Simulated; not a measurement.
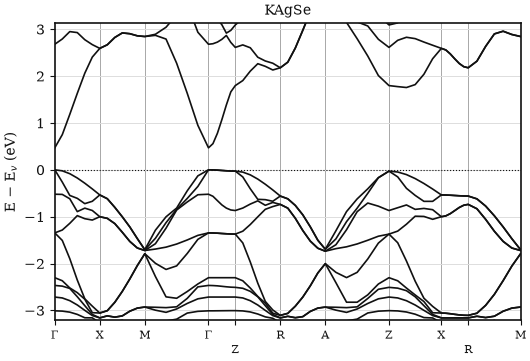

Band structure of KAgSe, space group P4/nmm (No. 129), 6 atoms in the cell. Level of theory: DFT with PBE, PAW plane waves, no spin polarisation, 6×6×4 k mesh, 420 eV cutoff, Fermi-Dirac smearing of 0.1 eV. Energies are counted from the top of the valence band. The path runs straight from each named point to the next. The path has few k points, so lines between them are rough.

The bands leave a gap. The gap along this path is 0.47 eV and direct: both edges lie at Γ. Two bands meet at the valence-band top at Γ: it is doubly degenerate (spin aside). The direct gaps are 0.47 eV at Γ, 3.13 eV at X and 4.55 eV at M.

Timing: the run behind this (6 atoms in its input) took 48 s on one thread (processor not recorded). The program was a development build.
